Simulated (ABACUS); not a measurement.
## NaF: band-structure run

The run: band-structure run of NaF (Fm-3m, 2 atoms in the cell). Method and program: Kohn-Sham DFT of a periodic cell, r2SCAN, SG15 ONCV 1.2 PBE, no spin polarisation (ABACUS 3.10.1).

The structure derives from an entry of the Crystallography Open Database. It belongs to a series of runs on one base structure; here: bands on the converged density.

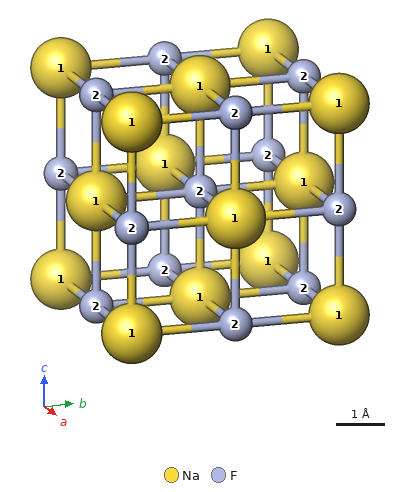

The structure as given in the input (ball-and-stick view of the cell 4 times as large as that of the calculation, set on its symmetry axes, seen slightly off an axis; atoms are numbered from 1 in the order of the input).

**Input**
```
INPUT_PARAMETERS
suffix              NaF
calculation         nscf
basis_type          pw
pseudo_dir          ./
symmetry            -1
dft_functional      MGGA_X_R2SCAN+MGGA_C_R2SCAN
ecutwfc             103.0
pseudo_rcut         10
nspin               1
nbands              18
ks_solver           dav
smearing_method     fd
smearing_sigma      0.00367493
scf_thr             1e-08
scf_nmax            100
mixing_type         broyden
mixing_beta         0.7
mixing_tau          1
init_chg            file
pw_diag_thr         1e-07
out_band            1
kpar                4
```

**File STRU**
```
ATOMIC_SPECIES
Na 22.9898 Na_ONCV_PBE-1.2.upf
F 18.9984 F_ONCV_PBE-1.2.upf

LATTICE_CONSTANT
1.8897261246

LATTICE_VECTORS
-2.3200000000 0.0000000000 2.3200000000
0.0000000000 2.3200000000 2.3200000000
-2.3200000000 2.3200000000 0.0000000000

ATOMIC_POSITIONS
Direct

Na
0.0
1
0.0000000000 0.0000000000 0.0000000000 1 1 1

F
0.0
1
0.5000000000 0.5000000000 0.5000000000 1 1 1
```

**File KPT**
```
K_POINTS
12
Line
0.00000000 0.00000000 0.00000000 10 // G
0.50000000 0.00000000 0.50000000 10 // X
0.50000000 0.25000000 0.75000000 10 // W
0.37500000 0.37500000 0.75000000 10 // K
0.00000000 0.00000000 0.00000000 10 // G
0.50000000 0.50000000 0.50000000 10 // L
0.62500000 0.25000000 0.62500000 10 // U
0.50000000 0.25000000 0.75000000 10 // W
0.50000000 0.50000000 0.50000000 10 // L
0.37500000 0.37500000 0.75000000 1 // K
0.62500000 0.25000000 0.62500000 10 // U
0.50000000 0.00000000 0.50000000 1 // X
```

Machine: 4 threads of Intel Xeon @ 2.50GHz (Skylake/Cascade Lake), 16 GiB of memory available, shared host.

Launch command:
```bash
OMP_NUM_THREADS=1 mpirun -np 4 abacus > log
```

**Log**
```
ABACUS v3.10.1

               Atomic-orbital Based Ab-initio Computation at UStc

 ------------------------------------------------------------------------------------

 READING GENERAL INFORMATION
                           global_out_dir = OUT.NaF/
                           global_in_card = INPUT
                               pseudo_dir = ./
                              orbital_dir =
                                    DSIZE = 4
                                    GSIZE = 1

 READING UNITCELL INFORMATION
                                    ntype = 2
                  lattice constant (Bohr) = 1.88973
              lattice constant (Angstrom) = 1

 READING ATOM TYPE 1
                               atom label = Na
                      L=0, number of zeta = 1
                      L=1, number of zeta = 1
                      L=2, number of zeta = 1
             number of atom for this type = 1

 READING ATOM TYPE 2
                               atom label = F
                      L=0, number of zeta = 1
                      L=1, number of zeta = 1
                      L=2, number of zeta = 1
             number of atom for this type = 1

                        TOTAL ATOM NUMBER = 2
DIRECT COORDINATES
    atom                   x                   y                   z     mag                  vx                  vy                  vz
taud_Na1            0.0000000000        0.0000000000        0.0000000000  0.0000        0.0000000000        0.0000000000        0.0000000000
taud_F1            0.5000000000        0.5000000000        0.5000000000  0.0000        0.0000000000        0.0000000000        0.0000000000

                          Volume (Bohr^3) = 168.535
                             Volume (A^3) = 24.9743

 Lattice vectors: (Cartesian coordinate: in unit of a_0)
                -2.32                  +0               +2.32
                   +0               +2.32               +2.32
                -2.32               +2.32                  +0
 Reciprocal vectors: (Cartesian coordinate: in unit of 2 pi/a_0)
            -0.215517           -0.215517           +0.215517
            +0.215517           +0.215517           +0.215517
            -0.215517           +0.215517           -0.215517
 The esolver type has been set to : ksdft_pw

                PAO radial cut off (Bohr) = 10

 Read in pseudopotential file is Na_ONCV_PBE-1.2.upf
                     pseudopotential type = NC
          exchange-correlation functional = PBE
                 nonlocal core correction = 0
                        valence electrons = 9
                                     lmax = 1
                           number of zeta = 0
                     number of projectors = 4
                           L of projector = 0
                           L of projector = 0
                           L of projector = 1
                           L of projector = 1
 XC functional updated to : MGGA_X_R2SCAN+MGGA_C_R2SCAN
          exchange-correlation functional = MGGA_X_R2SCAN+MGGA_C_R2SCAN
                PAO radial cut off (Bohr) = 10

 Read in pseudopotential file is F_ONCV_PBE-1.2.upf
                     pseudopotential type = NC
          exchange-correlation functional = PBE
                 nonlocal core correction = 0
                        valence electrons = 7
                                     lmax = 1
                           number of zeta = 0
                     number of projectors = 4
                           L of projector = 0
                           L of projector = 0
                           L of projector = 1
                           L of projector = 1
 XC functional updated to : MGGA_X_R2SCAN+MGGA_C_R2SCAN
          exchange-correlation functional = MGGA_X_R2SCAN+MGGA_C_R2SCAN
     initial pseudo atomic orbital number = 0

 SETUP THE ELECTRONS NUMBER
            electron number of element Na = 9
      total electron number of element Na = 9
             electron number of element F = 7
       total electron number of element F = 7
            AUTOSET number of electrons:  = 16
                           occupied bands = 8
                                   NBANDS = 18
                                   NLOCAL = 18

%%%%%%%%%%%%%%%%%%%%%%%%%%%%%%%%%%%%%%%%%%%%%%%%%%%%%%%%%%%%%%%%%%%%%%%%%%%%%%%%%%%%%%%%%%%%%%%%%%%%%%%%%%
 Warning: the number of valence electrons in pseudopotential > 1 for Na: [Ne] 3s1
 Pseudopotentials with additional electrons can yield (more) accurate outcomes, but may be less efficient.
 If you're confident that your chosen pseudopotential is appropriate, you can safely ignore this warning.
%%%%%%%%%%%%%%%%%%%%%%%%%%%%%%%%%%%%%%%%%%%%%%%%%%%%%%%%%%%%%%%%%%%%%%%%%%%%%%%%%%%%%%%%%%%%%%%%%%%%%%%%%%

 SETUP THE PLANE WAVE BASIS
 energy cutoff for charge/potential (unit:Ry) = 412
            fft grid for charge/potential = [ 45, 45, 45 ]
                        fft grid division = [ 1, 1, 1 ]
        big fft grid for charge/potential = [ 45, 45, 45 ]
                                     nbxx = 91125
                                     nrxx = 91125

 SETUP PLANE WAVES FOR CHARGE/POTENTIAL
                    number of plane waves = 23589
                         number of sticks = 1075

 PARALLEL PW FOR CHARGE/POTENTIAL
     PROC   COLUMNS(POT)             PW
        1           1075          23589
 --------------- sum -------------------
        1           1075          23589
                            number of |g| = 269
                                  max |g| = 37.1581
                                  min |g| = 0

----------- Double Check Mixing Parameters Begin ------------
mixing_type: broyden
mixing_beta: 0.7
mixing_gg0: 1
mixing_gg0_min: 0.1
mixing_ndim: 8
----------- Double Check Mixing Parameters End ------------

 SETUP K-POINTS
                                    nspin = 1
                                   nkstot = 102
K-POINTS DIRECT COORDINATES
 KPOINTS    DIRECT_X    DIRECT_Y    DIRECT_Z  WEIGHT
       1  0.00000000  0.00000000  0.00000000  1.0000
       2  0.05000000  0.00000000  0.05000000  1.0000
       3  0.10000000  0.00000000  0.10000000  1.0000
       4  0.15000000  0.00000000  0.15000000  1.0000
       5  0.20000000  0.00000000  0.20000000  1.0000
       6  0.25000000  0.00000000  0.25000000  1.0000
       7  0.30000000  0.00000000  0.30000000  1.0000
       8  0.35000000  0.00000000  0.35000000  1.0000
       9  0.40000000  0.00000000  0.40000000  1.0000
      10  0.45000000  0.00000000  0.45000000  1.0000
      11  0.50000000  0.00000000  0.50000000  1.0000
      12  0.50000000  0.02500000  0.52500000  1.0000
      13  0.50000000  0.05000000  0.55000000  1.0000
      14  0.50000000  0.07500000  0.57500000  1.0000
      15  0.50000000  0.10000000  0.60000000  1.0000
      16  0.50000000  0.12500000  0.62500000  1.0000
      17  0.50000000  0.15000000  0.65000000  1.0000
      18  0.50000000  0.17500000  0.67500000  1.0000
      19  0.50000000  0.20000000  0.70000000  1.0000
      20  0.50000000  0.22500000  0.72500000  1.0000
      21  0.50000000  0.25000000  0.75000000  1.0000
      22  0.48750000  0.26250000  0.75000000  1.0000
      23  0.47500000  0.27500000  0.75000000  1.0000
      24  0.46250000  0.28750000  0.75000000  1.0000
      25  0.45000000  0.30000000  0.75000000  1.0000
      26  0.43750000  0.31250000  0.75000000  1.0000
      27  0.42500000  0.32500000  0.75000000  1.0000
      28  0.41250000  0.33750000  0.75000000  1.0000
      29  0.40000000  0.35000000  0.75000000  1.0000
      30  0.38750000  0.36250000  0.75000000  1.0000
[... 72 further k points ...]

           k-point number in this process = 26
       minimum distributed K point number = 25

[... K-POINTS CARTESIAN COORDINATES: 26 rows ...]

[... K-POINTS DIRECT COORDINATES: 26 rows ...]

 SETUP PLANE WAVES FOR WAVE FUNCTIONS
     energy cutoff for wavefunc (unit:Ry) = 103
              fft grid for wave functions = [ 45, 45, 45 ]
                    number of plane waves = 3719
                         number of sticks = 313

 PARALLEL PW FOR WAVE FUNCTIONS
     PROC   COLUMNS(POT)             PW
        1            313           3719
 --------------- sum -------------------
        1            313           3719

 SETUP NONLOCAL PSEUDOPOTENTIALS IN PLANE WAVE BASIS
 Na non-local projectors:
 projector 1 L=0
 projector 2 L=0
 projector 3 L=1
 projector 4 L=1
 F non-local projectors:
 projector 1 L=0
 projector 2 L=0
 projector 3 L=1
 projector 4 L=1
      TOTAL NUMBER OF NONLOCAL PROJECTORS = 16

 Init Non-Local PseudoPotential table :
 Init Non-Local-Pseudopotential done.

                                     npwx = 3004

 -------------------------------------------
 NONSELF-CONSISTENT
 -------------------------------------------
                                 init_chg = file
 try to read charge from file
 Read in the charge density: OUT.NaF//NaF-CHARGE-DENSITY.restart
 try to read kinetic energy density from file
 Read in the kinetic energy density: OUT.NaF//NaF-TAU-DENSITY.restart

 PW ALGORITHM --------------- ION=   1  ELEC=   1--------------------------------
 k(1/102) Iter steps (avg)=11 threshold=1e-07
 k(2/102) Iter steps (avg)=11 threshold=1e-07
 k(3/102) Iter steps (avg)=11 threshold=1e-07
 k(4/102) Iter steps (avg)=11 threshold=1e-07
 k(5/102) Iter steps (avg)=13 threshold=1e-07
 k(6/102) Iter steps (avg)=14 threshold=1e-07
 k(7/102) Iter steps (avg)=16 threshold=1e-07
 k(8/102) Iter steps (avg)=19 threshold=1e-07
 k(9/102) Iter steps (avg)=22 threshold=1e-07
 k(10/102) Iter steps (avg)=20 threshold=1e-07
 k(11/102) Iter steps (avg)=18 threshold=1e-07
 k(12/102) Iter steps (avg)=17 threshold=1e-07
 k(13/102) Iter steps (avg)=20 threshold=1e-07
 k(14/102) Iter steps (avg)=20 threshold=1e-07
 k(15/102) Iter steps (avg)=26 threshold=1e-07
 k(16/102) Iter steps (avg)=23 threshold=1e-07
 k(17/102) Iter steps (avg)=20 threshold=1e-07
 k(18/102) Iter steps (avg)=19 threshold=1e-07
 k(19/102) Iter steps (avg)=17 threshold=1e-07
 k(20/102) Iter steps (avg)=16 threshold=1e-07
 k(21/102) Iter steps (avg)=16 threshold=1e-07
 k(22/102) Iter steps (avg)=15 threshold=1e-07
 k(23/102) Iter steps (avg)=15 threshold=1e-07
 k(24/102) Iter steps (avg)=16 threshold=1e-07
 k(25/102) Iter steps (avg)=18 threshold=1e-07
 k(26/102) Iter steps (avg)=18 threshold=1e-07
[... levels at 26 k points of this process ...]

 Density error is 0.00000000000
                          Error Threshold = 1.00000000000e-07
----------------------------------------------------------
     Energy           Rydberg                 eV
----------------------------------------------------------
 E_KohnSham     -133.3638971842      -1814.5089091911
 E_KS(sigma->0) -133.3638971842      -1814.5089091911
 E_Harris       -133.3638971842      -1814.5089091911
 E_band         -18.3316146857       -249.4144132663
 E_one_elec     -66.9563871511       -910.9883827493
 E_Hartree      39.4265057291        536.4251301452
 E_xc           -22.1991071175       -302.0343473106
 E_Ewald        -83.6349086446       -1137.9113092765
 E_entropy(-TS) 0.0000000000         0.0000000000
 E_descf        0.0000000000         0.0000000000
 E_exx          0.0000000000         0.0000000000
 E_Fermi        0.4251238581         5.7841068256
----------------------------------------------------------

 charge density convergence is achieved
 final etot is -1814.5089092 eV
 EFERMI = 5.7841068256 eV

 STATE ENERGY(eV) AND OCCUPATIONS    NSPIN == 1
 1/26 kpoint (Cartesian) = 0.0000 0.0000 0.0000 (2975 pws)
       1       -48.6109      0.0196078
       2       -19.7659      0.0196078
       3       -18.8196      0.0196078
       4       -18.8196      0.0196078
       5       -18.8196      0.0196078
       6       0.643632      0.0196078
       7       0.643632      0.0196078
       8       0.643632      0.0196078
       9        7.80733    5.23528e-20
      10        20.8763        0.00000
      11        20.8763        0.00000
      12        20.8763        0.00000
      13        23.1394        0.00000
      14        26.4110        0.00000
      15        26.4110        0.00000
      16        29.4541        0.00000
      17        29.4541        0.00000
      18        29.4541        0.00000

 2/26 kpoint (Cartesian) = -0.021552 0.0000 0.0000 (2951 pws)
       1       -48.6105      0.0196078
       2       -19.7809      0.0196078
       3       -18.8208      0.0196078
       4       -18.8208      0.0196078
       5       -18.7991      0.0196078
       6       0.584623      0.0196078
       7       0.632913      0.0196078
       8       0.632913      0.0196078
       9        7.92898    4.59494e-21
      10        20.2637        0.00000
      11        20.9042        0.00000
      12        20.9042        0.00000
      13        23.8935        0.00000
      14        26.0182        0.00000
      15        26.4786        0.00000
      16        29.5643        0.00000
      17        29.5643        0.00000
      18        29.6145        0.00000

 3/26 kpoint (Cartesian) = -0.043103 0.0000 0.0000 (2966 pws)
       1       -48.6094      0.0196078
       2       -19.8166      0.0196078
       3       -18.8243      0.0196078
       4       -18.8243      0.0196078
       5       -18.7486      0.0196078
       6       0.425707      0.0196078
       7       0.602112      0.0196078
       8       0.602112      0.0196078
       9        8.27704    4.35581e-24
      10        19.2356        0.00000
      11        20.9837        0.00000
      12        20.9837        0.00000
      13        25.0759        0.00000
      14        25.3460        0.00000
      15        26.6812        0.00000
      16        29.8438        0.00000
      17        29.8945        0.00000
      18        29.8945        0.00000

 4/26 kpoint (Cartesian) = -0.064655 0.0000 0.0000 (2958 pws)
       1       -48.6078      0.0196078
       2       -19.8529      0.0196078
       3       -18.8297      0.0196078
       4       -18.8297      0.0196078
       5       -18.6917      0.0196078
       6       0.209812      0.0196078
       7       0.555052      0.0196078
       8       0.555052      0.0196078
       9        8.81151    9.92520e-29
      10        18.2399        0.00000
      11        21.1034        0.00000
      12        21.1034        0.00000
      13        23.8786        0.00000
      14        27.0172        0.00000
      15        27.0491        0.00000
      16        29.8201        0.00000
      17        30.4419        0.00000
      18        30.4419        0.00000

 5/26 kpoint (Cartesian) = -0.086207 0.0000 0.0000 (2946 pws)
       1       -48.6057      0.0196078
       2       -19.8723      0.0196078
       3       -18.8365      0.0196078
       4       -18.8365      0.0196078
       5       -18.6508      0.0196078
       6     -0.0168974      0.0196078
       7       0.497291      0.0196078
       8       0.497291      0.0196078
       9        9.48858    1.30560e-34
      10        17.3524        0.00000
      11        21.2480        0.00000
      12        21.2480        0.00000
      13        22.5764        0.00000
      14        27.4836        0.00000
      15        28.9267        0.00000
      16        29.4407        0.00000
      17        31.1936        0.00000
      18        31.1936        0.00000

 6/26 kpoint (Cartesian) = -0.10776 0.0000 0.0000 (2978 pws)
       1       -48.6034      0.0196078
       2       -19.8640      0.0196078
       3       -18.8441      0.0196078
       4       -18.8441      0.0196078
       5       -18.6414      0.0196078
       6      -0.219352      0.0196078
       7       0.435183      0.0196078
       8       0.435183      0.0196078
       9        10.2721    2.04184e-41
      10        16.5925        0.00000
      11        21.2484        0.00000
      12        21.4011        0.00000
      13        21.4011        0.00000
      14        28.0750        0.00000
      15        28.7973        0.00000
      16        30.9595        0.00000
      17        32.1093        0.00000
      18        32.1093        0.00000

[... levels at 20 further k points ...]

 --------------------------------------------
 !FINAL_ETOT_IS -1814.508909191127 eV
 --------------------------------------------

 Output bands in file: OUT.NaF/BANDS_1.dat
```

**Standard output**
```
ABACUS v3.10.1

               Atomic-orbital Based Ab-initio Computation at UStc

 dft_functional readin is: MGGA_X_R2SCAN+MGGA_C_R2SCAN
 dft_functional in pseudopot file is: PBE
 Please make sure this is what you need
 dft_functional readin is: MGGA_X_R2SCAN+MGGA_C_R2SCAN
 dft_functional in pseudopot file is: PBE
 Please make sure this is what you need

%%%%%%%%%%%%%%%%%%%%%%%%%%%%%%%%%%%%%%%%%%%%%%%%%%%%%%%%%%%%%%%%%%%%%%%%%%%%%%%%%%%%%%%%%%%%%%%%%%%%%%%%%
 Warning: the number of valence electrons in pseudopotential > 1 for Na: [Ne] 3s1
 Pseudopotentials with additional electrons can yield (more) accurate outcomes, but may be less efficient.
 If you're confident that your chosen pseudopotential is appropriate, you can safely ignore this warning.
%%%%%%%%%%%%%%%%%%%%%%%%%%%%%%%%%%%%%%%%%%%%%%%%%%%%%%%%%%%%%%%%%%%%%%%%%%%%%%%%%%%%%%%%%%%%%%%%%%%%%%%%%

 UNIFORM GRID DIM        : 45 * 45 * 45
 UNIFORM GRID DIM(BIG)   : 45 * 45 * 45
func,idMGGA_X_R2SCAN 497
func,idMGGA_C_R2SCAN 498
 ---------------------------------------------------------
 ---------------------------------------------------------
 SPIN    KPOINTS         PROCESSORS  THREADS
 1       102             4           4
 ---------------------------------------------------------
 Use plane wave basis
 ---------------------------------------------------------
 ELEMENT NATOM       XC
 Na      1
 F       1
 ---------------------------------------------------------
 Initial plane wave basis and FFT box
 ---------------------------------------------------------
 -------------------------------------------
 NONSELF-CONSISTENT :
 -------------------------------------------
 START CHARGE      : file
 ITER       ETOT/eV          EDIFF/eV         DRHO         DKIN     TIME/s
 DA1     -1.81450891e+03   0.00000000e+00   0.0000e+00   0.0000e+00  51.62
```

**Results in brief**

| quantity | value |
| --- | --- |
| outcome | converged |
| space group (tolerance 0.01 Å) | Fm-3m (225) |
| electrons treated | 16 |
| Fermi energy of the self-consistent step | 4.931 eV |
| gap on the band path | 7.16 eV |
| wall time | 52 s (CPU time 3.5 min) |
| peak memory | 0.4 GiB |
